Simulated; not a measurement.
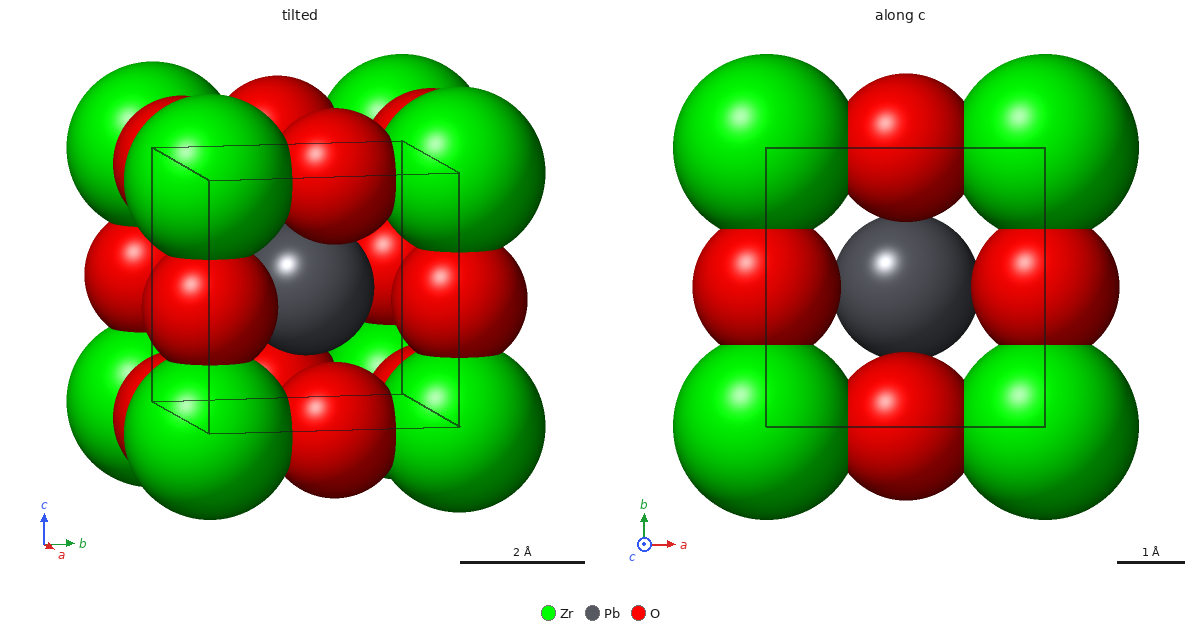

Space-filling representation of a periodic structure, projected slightly off an axis and along the c axis. The frame is the conventional unit cell; atoms at its boundary are shown with their periodic copies.

ZrPbO3, cubic perovskite, space group Pm-3m (No. 221), a = 4.160 Å, b = 4.160 Å, c = 4.160 Å, α = 90.00°, β = 90.00°, γ = 90.00°. The structure comes from a structure listed in the Materials Project. Earlier steps of the study, as a rule a relaxation of our own, may have changed the cell and positions, so they can lie some per cent off the listed ones. An electronic-structure calculation with the program was run on it.

This one geometry was computed with an electronic-structure code (DFT, plane waves, PAW) at five levels of theory: PBE with spin-orbit coupling, r2SCAN, PBE0, PBE and HSE06. It was relaxed beforehand with r2SCAN.

Which level gives the highest pressure at this volume, and what does that say about its equilibrium volume?

Highest: PBE with spin-orbit coupling (3.1 GPa) and PBE (3.1 GPa), which points to the largest equilibrium volume. Lowest, with the smallest volume: PBE0 (-1.3 GPa) and HSE06 (-1.2 GPa). Levels within 0.5 GPa of each other can't be told apart.

How does the band gap change with the level of theory?

PBE with spin-orbit coupling: a gap of 2.06 eV, indirect; PBE: a gap of 2.39 eV, indirect; r2SCAN: a gap of 2.85 eV, indirect; HSE06: a gap of 3.48 eV, direct; PBE0: a gap of 4.15 eV, direct.

Collect the results in a table.

| level | cutoff (eV) | k-mesh of the run's cell | gap (eV) | pressure (GPa) |
| --- | --- | --- | --- | --- |
| PBE with spin-orbit coupling | 420 | 6×6×6 | 2.06 | 3.1 |
| r2SCAN | 500 | 6×6×6 | 2.85 | 0.0 |
| PBE0 | 420 | 4×4×4 | 4.15 | -1.3 |
| PBE | 420 | 6×6×6 | 2.39 | 3.1 |
| HSE06 | 420 | 4×4×4 | 3.48 | -1.2 |

Gaps are taken on the k-mesh, the band path or extra points of each run.

Time and hardware: 5 timed runs behind this (inputs of 5 atoms) took 1.4 to 28 s of wall time each (median 5.5 s), on 4 threads of Arm Neoverse V2. Of these: PBE band structure, 1.4 s; r2SCAN single point, 1.9 s; PBE0 single point, 28 s; HSE06 single point, 28 s. Launch command: `dft run input.yaml --threads 4 --pin off --max-ram 6451MiB --backend cpu --events-out ev --progress --plain --runs-dir out`. Each time covers all that its run computed. The hosts were shared, and the program was a development build.
